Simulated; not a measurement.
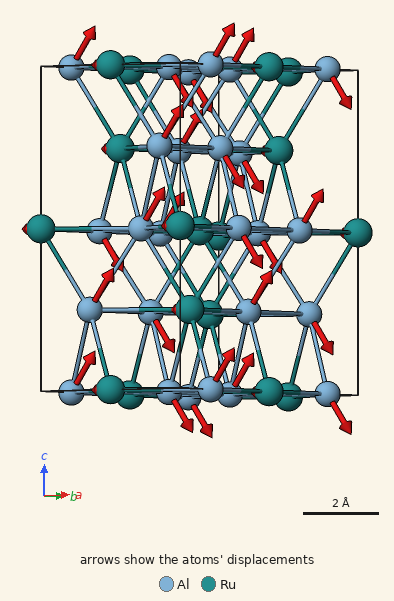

The lowest optical mode of crystalline Al2Ru, space group Fddd (No. 70), at the zone centre. The red arrows give the relative displacements of the atoms. Style: ball-and-stick. Shown: the conventional cell (4 times the calculation's cell), from a free direction. Lengths and directions refer to the drawn axes.

The calculation used an electronic-structure code, DFT PBEsol, scalar-relativistic, plane waves, PAW.

The input:
```yaml
crystal:
  lattice:
    - [0.0, 3.9878165635, 4.3849680812]
    - [2.3506283814, 0.0, 4.3849680812]
    - [2.3506283814, 3.9878165635, 0.0]
  atoms:
    - { symbol: Al, position: [0.0789308006, 0.4210691994, 0.0789308006] }
    - { symbol: Al, position: [0.4210691994, 0.0789308006, 0.4210691994] }
    - { symbol: Al, position: [0.1710691994, 0.8289308006, 0.1710691994] }
    - { symbol: Al, position: [0.8289308006, 0.1710691994, 0.8289308006] }
    - { symbol: Ru, position: [0.75, 0.75, 0.75] }
    - { symbol: Ru, position: [0.5, 0.5, 0.5] }
basis:
  ecutwfc: 420
kpoints:
  mp_grid: { grid: [10, 10, 10] }
hamiltonian:
  xc: pbesol
scf:
  occupations: { method: gaussian, width: 0.01 }
output:
  eigenvalues: true
phonons:
  method: dfpt
  eigenvectors: true
```

Command:
```bash
dft run input.yaml --threads 2 --pin off --max-ram 7168MiB --backend cpu --events-out ev --progress --plain --runs-dir out
```

Frequencies are those without the non-analytic (LO–TO) term.

Is this crystal at a minimum with respect to the drawn distortion?

Answer. Yes: this softest mode has a real frequency, and so have all others here. That speaks for this wave vector alone: the rest of the zone wasn't checked in this run. This is the B₃u mode at 133 cm⁻¹, the lowest optical level, infrared-active by symmetry. The kinetic energy is shared as Al 85 %, Ru 15 %.

Run time: a run of the PBEsol phonon calculation behind this took 2.7 min (wall time) on 2 threads of Intel Xeon Platinum 8488C (Sapphire Rapids), with a peak memory of 2.2 GiB. The host was shared, so the time is rough. The program was a development build.
